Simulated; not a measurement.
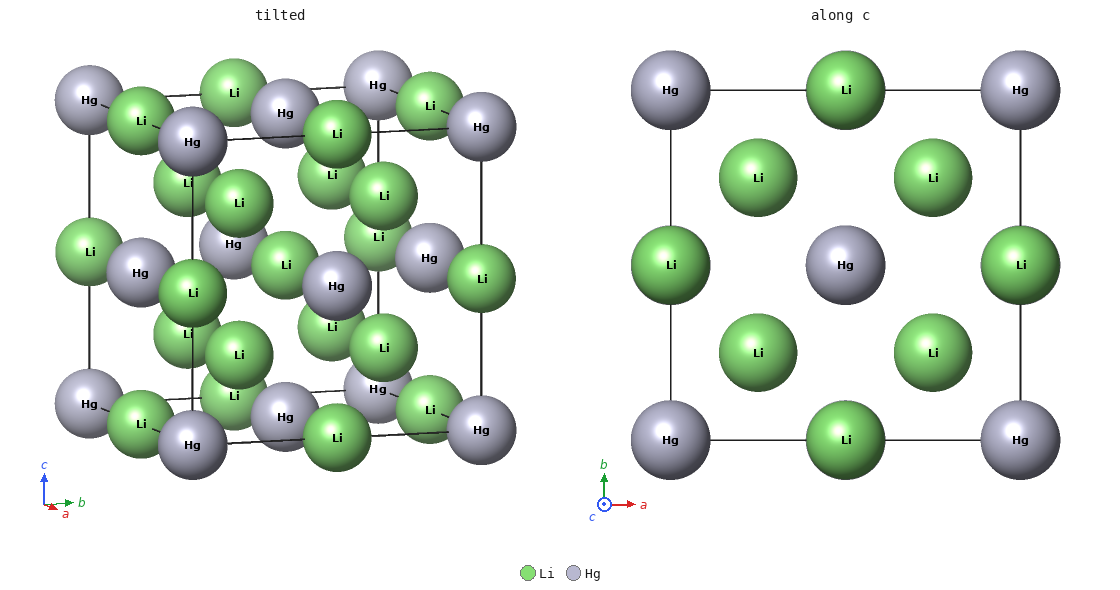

We look at a spheres-only model of the crystal slightly off an axis and along the c axis. Lines trace the edges of the conventional unit cell.

Li₃Hg, D0₃ (BiF₃ or Fe₃Al type), space group Fm-3m (No. 225), a = 6.543 Å, b = 6.543 Å, c = 6.543 Å, α = 90.00°, β = 90.00°, γ = 90.00°. The structure comes from a structure as deposited in the Crystallography Open Database. Earlier steps of the study may have refined or changed the cell and positions. The program was used for an electronic-structure calculation on it.

This one geometry was computed with an electronic-structure code (DFT, plane waves, PAW) at four levels of theory: LDA, PBE, PBE with spin-orbit coupling and r2SCAN.

Which level gives the highest pressure at this volume, and what does that say about its equilibrium volume?

Highest: PBE (0.0 GPa), PBE with spin-orbit coupling (-0.5 GPa) and r2SCAN (-0.5 GPa), which points to the largest equilibrium volume. Lowest, with the smallest volume: LDA (-2.8 GPa). Levels within 0.5 GPa of each other can't be told apart.

How does the band gap change with the level of theory?

All levels give a metal.

Collect the results in a table.

| level | cutoff (eV) | k-mesh of the run's cell | gap (eV) | pressure (GPa) |
| --- | --- | --- | --- | --- |
| LDA | 420 | 12×12×12 | metal | -2.8 |
| PBE | 420 | 12×12×12 | metal | 0.0 |
| PBE with spin-orbit coupling | 420 | 12×12×12 | metal | -0.5 |
| r2SCAN | 500 | 12×12×12 | metal | -0.5 |

Gaps are taken on the k-mesh or band path of each run.

Wall time of the runs with 4 atoms in the input: PBE single point, 42 s; LDA single point, 43 s; r2SCAN single point, 72 s; PBE single point with spin-orbit coupling, 85 s. They ran on one thread of Arm Neoverse V1. Launch command: `dft run input.yaml --threads 1 --pin off --max-ram 2560MiB --backend cpu --events-out ev --progress --plain --runs-dir out`. Each time covers all that its run computed. The hosts were shared with other jobs. The program was a development build.
